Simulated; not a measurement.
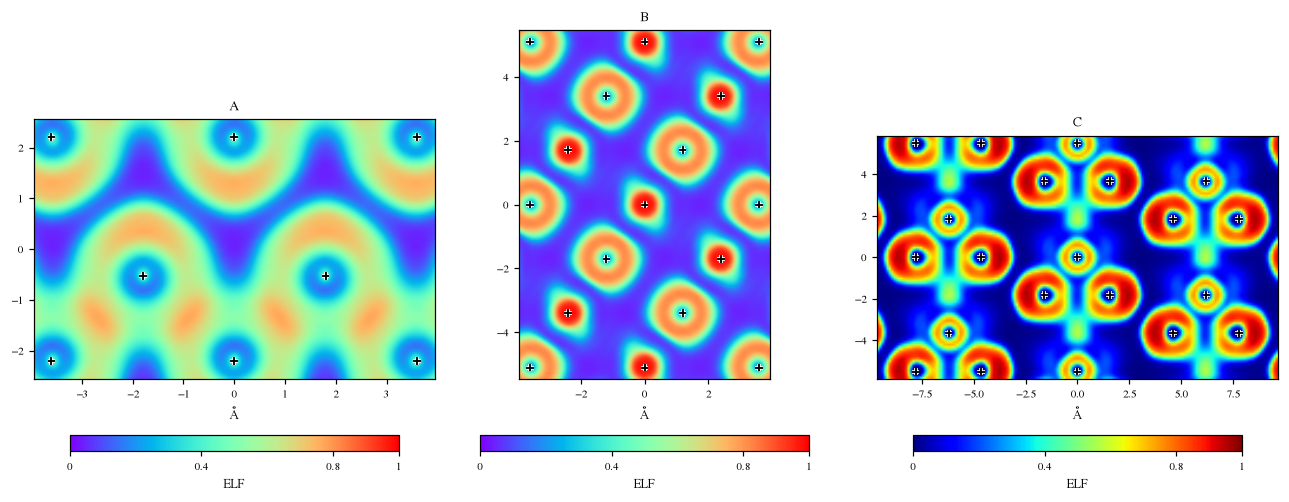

The ELF of 3 systems, each on a plane through atoms (crosses mark nuclei in the plane).

All numbers below come from an electronic-structure code, Kohn-Sham DFT of a periodic cell, r2SCAN, built-in PAW.

System 1: CoO, the (110) plane of the conventional cell. Space group R-3m; a cell that goes back to a database of computed crystals (as listed there, or changed since), not necessarily the ambient phase; computed pressure about 15 GPa in this cell; spin-polarised.

```yaml
crystal:
  lattice:
    - [2.94947, 0.00000, 0.00000]
    - [-1.47474, 2.55432, 0.00000]
    - [0.00000, 0.00000, 7.17036]
  atoms:
    - { symbol: Co, position: [0.00000, 0.00000, 0.00000] }
    - { symbol: Co, position: [0.66667, 0.33333, 0.33333] }
    - { symbol: Co, position: [0.33333, 0.66667, 0.66667] }
    - { symbol: O, position: [0.33333, 0.66667, 0.16667] }
    - { symbol: O, position: [0.00000, 0.00000, 0.50000] }
    - { symbol: O, position: [0.66667, 0.33333, 0.83333] }
```

System 2: WS2, the (110) plane of the conventional cell. Space group R3m; not relaxed (largest force 0.7 eV/Å).

```
W S
1.0
     3.17891    0.00000    0.00000
    -1.58946    2.75302    0.00000
     0.00000    0.00000   18.61245
W S
3 6
Direct
  0.00000 0.00000 0.00000
  0.66667 0.33333 0.33333
  0.33333 0.66667 0.66667
  0.33333 0.66667 0.24767
  0.00000 0.00000 0.58100
  0.66667 0.33333 0.91433
  0.66667 0.33333 0.08363
  0.33333 0.66667 0.41697
  0.00000 0.00000 0.75030
```

System 3: As, the (010) plane of the conventional cell. Space group Cmce; computed pressure about 5 GPa in this cell.

```yaml
crystal:
  lattice:
    - [3.60067, 0.00000, 0.00000]
    - [0.00000, 10.85133, 0.00000]
    - [0.00000, 0.00000, 4.40959]
  atoms:
    - { symbol: As, position: [0.00000, 0.61000, 0.56000] }
    - { symbol: As, position: [0.50000, 0.11000, 0.56000] }
    - { symbol: As, position: [0.00000, 0.11000, 0.94000] }
    - { symbol: As, position: [0.50000, 0.61000, 0.94000] }
    - { symbol: As, position: [0.00000, 0.39000, 0.44000] }
    - { symbol: As, position: [0.50000, 0.89000, 0.44000] }
    - { symbol: As, position: [0.00000, 0.89000, 0.06000] }
    - { symbol: As, position: [0.50000, 0.39000, 0.06000] }
```

Match each panel to its system.

Answer. Panel A is system 3, As: the plane holds As. As–As (2.46 Å): the ELF peaks at about 0.75 between the atoms; localised, covalent bonding. Panel B is system 1, CoO: the plane holds Co and O. Co–O (2.08 Å): the ELF peaks at about 0.80 in the valence shell of O, 0.6 Å from its nucleus, and is about 0.15 at the midpoint (no shared electron pair shows on this line). Panel C is system 2, WS2: the plane holds W and S. W–S (2.41 Å): the ELF peaks at about 0.85 in the valence shell of S, 0.8 Å from its nucleus, and is about 0.50 at the midpoint.

Cost: 3 timed runs behind this (r2SCAN single point; inputs of 2 to 4 atoms) needed 20 to 26 s of wall time each, on 1 to 2 threads of Intel Xeon Platinum 8488C (Sapphire Rapids) or Intel Xeon at 2.3 GHz. Launch command of the longest: `dft run input.yaml --threads 1 --pin off --max-ram 3584MiB --backend cpu --events-out ev --progress --plain --runs-dir out`. The hosts were shared, and the program was a development build.
